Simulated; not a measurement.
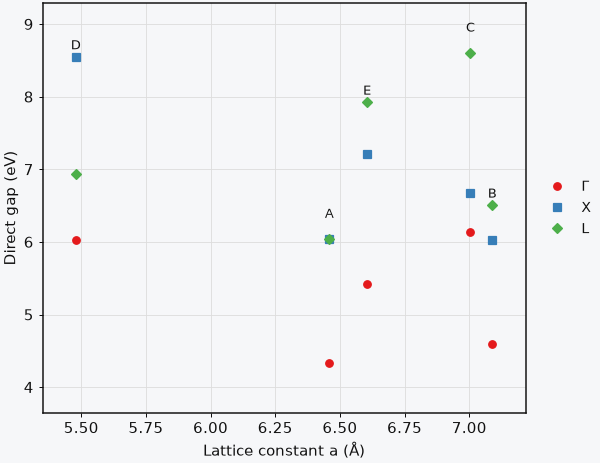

Direct gap at each named k point, for five rocksalt crystals against the lattice constant, each in a cell relaxed with r2SCAN. All by the program with HSE06, with spin-orbit coupling, no moments; potentials: built-in PAW set.

Question: Which letter is which compound? They are KI, KBr, NaI, LiBr and CsCl.

Answer: A is NaI; B is KI; C is CsCl; D is LiBr; E is KBr.

Question: Does the value at Γ follow the lattice constant?

Answer: No: there is no clear trend (correlation −0.32). More than one element changes from compound to compound, so size isn't the only cause. The lowest value is 4.33 eV (NaI) and the highest 6.14 eV (CsCl).

| compound | a (Å) | k mesh | Γ (eV) | X (eV) | L (eV) | smallest gap found (eV) |
| --- | --- | --- | --- | --- | --- | --- |
| LiBr | 5.479 | 4×4×4 | 6.03 | 8.55 | 6.93 | 6.03 |
| NaI | 6.459 | 4×4×4 | 4.33 | 6.04 | 6.04 | 4.33 |
| KBr | 6.605 | 4×4×4 | 5.42 | 7.21 | 7.93 | 5.42 |
| CsCl | 7.005 | 4×4×4 | 6.14 | 6.67 | 8.60 | 6.09 |
| KI | 7.089 | 4×4×4 | 4.60 | 6.02 | 6.51 | 4.60 |

The PAW data sets were made with another functional. LiBr and NaI: the k mesh is coarse, so the values aren't converged, least of all with exact exchange. KBr: the k mesh is thin for exact exchange. The usual form of CsCl is CsCl-type. In CsCl the smallest gap is indirect or lies off these points.

Cost: 5 timed runs behind this (inputs of 2 atoms) took 38 s to 2.3 min of wall time each (median 75 s), on 2 threads of Arm Neoverse V1 or Arm Neoverse V2 (where recorded). Launch command: `dft run input.yaml --threads 2 --pin off --max-ram 2211MiB --backend cpu --events-out ev --progress --plain --runs-dir out`. Some hosts were shared with other jobs. The program was a development build.
